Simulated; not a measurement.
Input of the run:

```yaml
crystal:
  lattice:
    - [4.155481, 0.0, 0.0]
    - [0.0, 4.155481, 0.0]
    - [0.0, 0.0, 4.155481]
  atoms:
    - { symbol: Pb, position: [0.0, 0.0, 0.0] }
    - { symbol: Hf, position: [0.5, 0.5, 0.5] }
    - { symbol: O, position: [0.5, 0.5, 0.0] }
    - { symbol: O, position: [0.5, 0.0, 0.5] }
    - { symbol: O, position: [0.0, 0.5, 0.5] }
hamiltonian:
  xc: r2scan
  pseudopotentials: { kind: paw }
kpoints:
  mp_grid: { grid: [7, 7, 7] }
  band_path:
    path:
      - [[0.0, 0.0, 0.0], [0.0, 0.5, 0.0], [0.5, 0.5, 0.0], [0.0, 0.0, 0.0], [0.5, 0.5, 0.5], [0.0, 0.5, 0.0]]
      - [[0.5, 0.5, 0.0], [0.5, 0.5, 0.5]]
    npoints: 14
scf:
  occupations: { method: fermi_dirac, width: 0.05 }
  n_extra_bands: 12
output:
  forces: true
  stress: true
  eigenvalues: true
  fatbands: false
```

System: cubic perovskite-type HfPbO$_{3}$, space group Pm-3m, 5 atoms in the cell.

r2SCAN, built-in PAW, no spin polarisation, no spin-orbit coupling, 7×7×7 k mesh, 500 eV cutoff.

What will the band structure and density of states look like? The path is Γ–X–M–Γ–R–X|M–R.

The bands leave a gap. The gap along this path is 2.88 eV, from the valence-band top at M to the conduction-band bottom at X; the smallest direct gap, at X, is only slightly larger at 2.90 eV. At X the top valence band lies only 0.02 eV lower. The top valence level at M is a single band, not degenerate (spin aside). The top valence band spans 0.8 eV and the lowest conduction band 3.4 eV. The direct gaps are 5.20 eV at Γ, 6.27 eV at R and 4.90 eV at M.

Spin-orbit coupling is left out, which matters for Pb and Hf. The PAW data sets were made with another functional. HfPbO3 is cubic only at high temperature; at room temperature it is distorted.

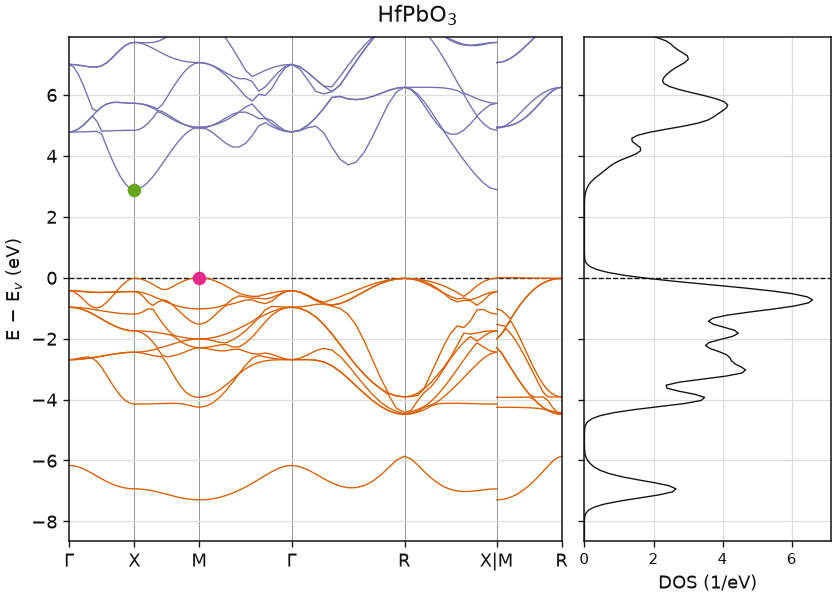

Band structure and density of states. Energies are counted from the top of the valence band. The DOS curve is built from the levels of the k mesh with Gaussians 0.55 eV wide, which also blur the band edges; ripples of that width can come from the mesh.

Run time: the r2SCAN band structure behind this (5 atoms in its input) took 13 s (wall time) on 2 threads of AMD EPYC 7R43 (Zen 3), with a peak memory of 0.6 GiB. Command: `dft run input.yaml --threads 2 --pin off --max-ram 5632MiB --backend cpu --events-out ev --progress --plain --runs-dir out`. The host was shared, so the time is rough. The program was a development build.
